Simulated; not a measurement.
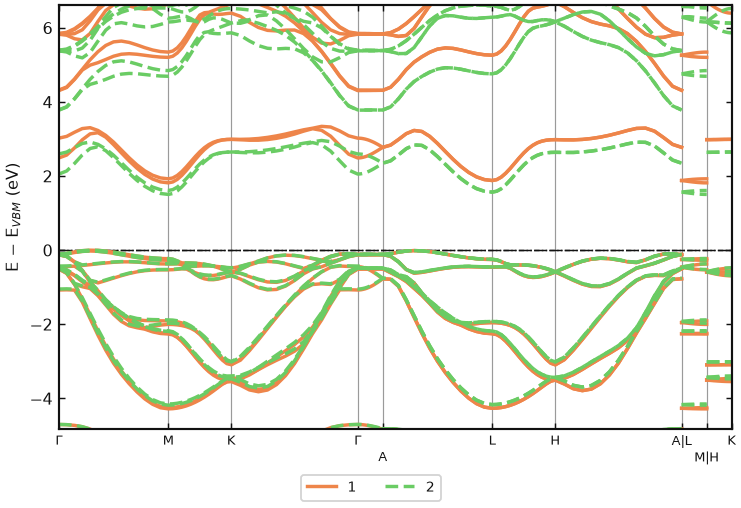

Band structures of SnS$_{2}$, space group P6_3mc, 6 atoms in the cell, by two methods on the same cell. Each is counted from its own valence-band top.

Which curve is which? The methods: PBE, r2SCAN.

Answer. 1 is r2SCAN; 2 is PBE. r2SCAN gives a gap of 1.82 eV along the path and PBE gives a gap of 1.50 eV along the path.

Settings. r2SCAN: DFT r2SCAN, scalar-relativistic, plane waves, PAW, no spin polarisation, 12×12×2 k mesh, 500 eV cutoff, Gaussian smearing of 0.02 eV. PBE: DFT PBE, scalar-relativistic, plane waves, PAW, no spin polarisation, 12×12×2 k mesh, 420 eV cutoff, Gaussian smearing of 0.02 eV.

Run times: of two timed runs behind this (inputs of 6 atoms), the shorter took 2.3 min of wall time and the longer 2.7 min, on one thread of Intel Xeon at 2.7 GHz. The hosts were shared, and the program was a development build.
